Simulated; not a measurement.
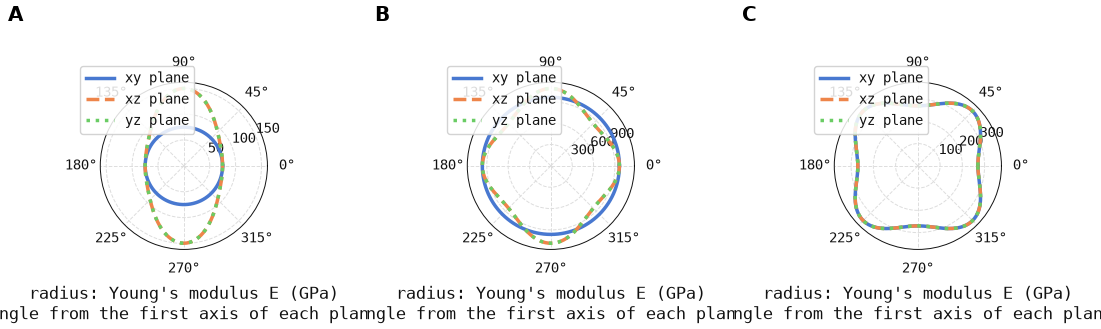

Each panel shows the Young's modulus as a function of direction in the xy, xz and yz planes for one of these solids: AlRu, Pm-3m (No. 221), 12.7 Å³/atom, ions relaxed; BN, P6_3mc (No. 186), 5.8 Å³/atom, ions relaxed; Ti, P6_3/mmc (No. 194), 16.7 Å³/atom, ions relaxed.

Method: elastic stress-strain coefficients at zero temperature from small strains of the given cell, Voigt order xx yy zz yz xz xy, Cartesian axes of the cell vectors; plane waves with PAW datasets, Γ-centred k mesh. Level: PBE, no spin polarisation.

**Which panel belongs to which solid?**

A is Ti (E along x, y, z: 74.8, 74.8, 150 GPa); B is BN (E along x, y, z: 963, 963, 1090 GPa); C is AlRu (E along x, y, z: 270, 270, 270 GPa).

For AlRu, limits of the calculation: metal sensitive to the k mesh.

For Ti, limits of the calculation: metal sensitive to the k mesh.

Cost: 3 timed runs behind this (PBE elastic-constant; inputs of 2 to 4 atoms) needed 36 s to 9.6 min of wall time each, on one thread of various AMD EPYC and Intel Xeon processors. The hosts were shared with other jobs. The program was a development build.
